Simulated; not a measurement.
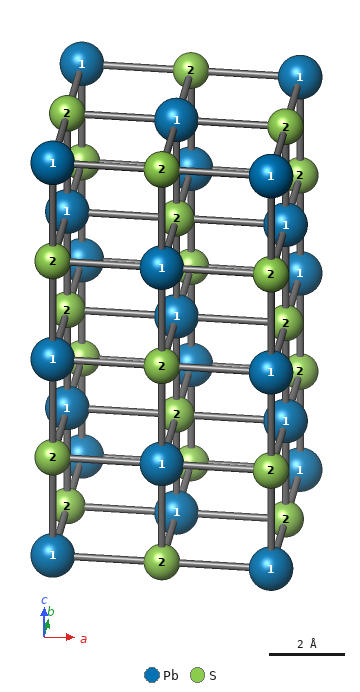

Reference structure: a symmetric starting cell of PbS. A ball-and-stick model of the conventional cell (4 times the calculation's cell), repeated 1 × 1 × 2 with one cell outlined, seen from a free direction. Lengths and directions refer to the drawn axes.

Method: DFT PBE, scalar-relativistic, plane waves, PAW. Set-up: plane-wave cutoff 420 eV; k-point mesh 10 × 10 × 10; occupations gaussian; smearing width 0.05 eV; no spin polarisation.

Now this is done to it. All lengths are scaled by +2.8 % (volume +8.7 %), the atoms keeping their fractional coordinates. No relaxation follows. The starting cell wasn't computed here and needn't be at equilibrium, so the pressure needn't be due to the change alone.

Question: What does the calculation give for the changed structure?

Answer: Near-neighbour distances before and after: Pb–S 2.965 → 3.049 Å. The space group stays Fm-3m (No. 225). The pressure is −2.1 GPa (not all of it need come from the change, since the unchanged cell can be under pressure at this level too). All forces vanish by symmetry.

The changed structure in the same view:

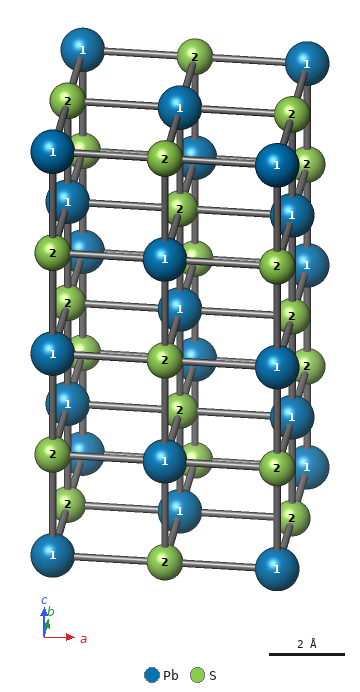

Time and hardware: the PBE single point behind this (2 atoms in its input) took 5.3 s on one thread (processor not recorded). Launch command: `dft run input.yaml --threads 1 --pin off --max-ram 1331MiB --backend cpu --events-out ev --progress --plain --runs-dir out`. The program was a development build.
